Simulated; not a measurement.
LaS (slab)

Input file:

```
crystal:
  lattice:
    - [4.1600002032, 0.0, 0.0]
    - [0.0, 4.1600002032, 0.0]
    - [0.0, 0.0, 26.7662574136]
  atoms:
    - { symbol: La, position: [0.5, 0.5, 0.280203537] }
    - { symbol: S, position: [0.0, 0.0, 0.280203537] }
    - { symbol: La, position: [0.0, 0.0, 0.3901017685] }
    - { symbol: S, position: [0.5, 0.5, 0.3901017685] }
    - { symbol: La, position: [0.5, 0.5, 0.5] }
    - { symbol: S, position: [0.0, 0.0, 0.5] }
    - { symbol: La, position: [0.0, 0.0, 0.6098982315] }
    - { symbol: S, position: [0.5, 0.5, 0.6098982315] }
    - { symbol: La, position: [0.5, 0.5, 0.719796463] }
    - { symbol: S, position: [0.0, 0.0, 0.719796463] }
basis:
  ecutwfc: 420
kpoints:
  mp_grid: { grid: [8, 8, 1] }
hamiltonian:
  xc: pbe
scf:
  occupations: { method: gaussian, width: 0.1 }
output:
  forces: true
  eigenvalues: true
  write_density: true
  write_potential: true
  elf: true
  volumetric_format: npy
relax:
  adjacent_minimum: "off"
  f_tol: 0.02
  max_steps: 60
efield:
  axis: 3
  dipole_correction: true
```

Launched as:

```sh
dft run input.yaml --threads 1 --pin off --max-ram 2560MiB --backend cpu --events-out ev --progress --plain --runs-dir out
```

The fields are those of the relaxed geometry.

Computed without spin polarisation.

Computed with DFT PBE, scalar-relativistic, plane waves, PAW.

The density is the valence pseudo-density of a PAW calculation; it isn't the true density close to the nuclei.

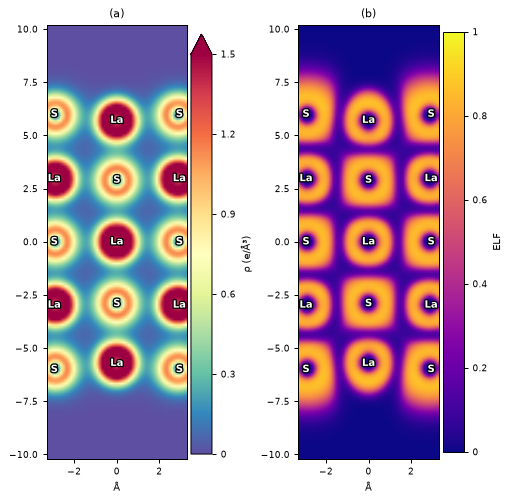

Figure 1. (a) valence pseudo-density; (b) ELF on the (110) plane of the calculation cell, a cut from vacuum to vacuum.

> Describe what can be read from this map.

The section cuts through La and S sites.
La–S (2.81 Å): ρ is about 0.3 e/Å³ halfway; the ELF peaks at about 0.85 in the valence shell of S, 0.8 Å from its nucleus, and drops to about 0.20 between the two atoms; no shared electron pair shows on this line.
La–S (2.90 Å): ρ at the midpoint is about 0.25 e/Å³; the ELF peaks at about 0.85 in the valence shell of S, 0.9 Å from its nucleus, and drops to about 0.15 between the two atoms (no localised pair shows between them).
La–S (2.96 Å): ρ at the midpoint is about 0.23 e/Å³; the ELF peaks at about 0.85 in the valence shell of S, 0.8 Å from its nucleus, and drops to about 0.15 between the two atoms: no shared electron pair shows on this line.
La–S (3.03 Å): ρ at the midpoint is about 0.2 e/Å³; the ELF peaks at about 0.85 in the valence shell of S, 0.8 Å from its nucleus, and drops to about 0.10 between the two atoms; no shared electron pair shows on this line.
The density dies away to nearly zero in the vacuum.
The features right at La lie inside the PAW spheres, where the map follows smoothed inner orbitals and isn't to be read closely.

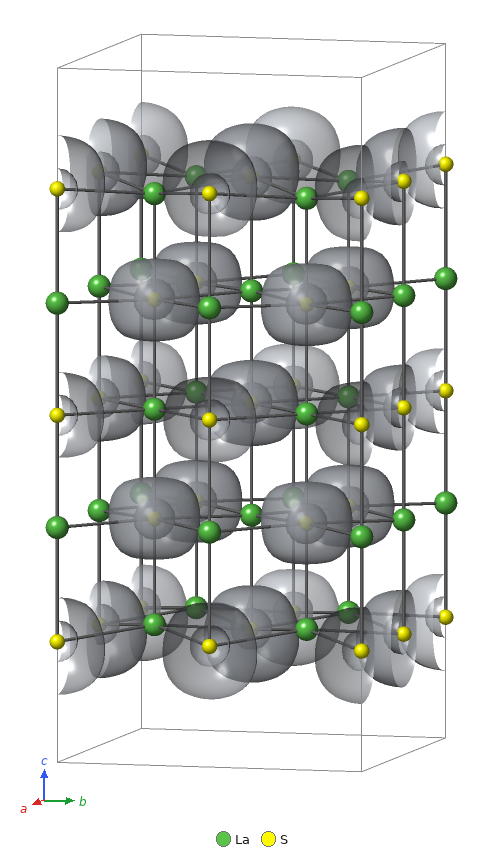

Figure 2. Isosurface of the electron localisation function at 0.7 (grey), seen slightly off an axis. Only the valence region is drawn (cores and ρ < 0.01 e/Å³ removed). Sticks mark near contacts.

> Describe the localisation domains.

The ELF exceeds this value in five regions wrapped around S (the valence shell of each), counted in one cell of 10 atoms. Counts are for one cell; the picture repeats the cell along the surface.

> Does the calculation make it a metal, or give it a gap?

It has no gap at the Fermi level in this calculation.

Cost: the PBE relaxation behind this (10 atoms in its input) took 10 min of wall time on one thread of AMD EPYC (Zen 3), with a peak memory of 0.72 GiB. The host was shared with other jobs. The program was a development build.
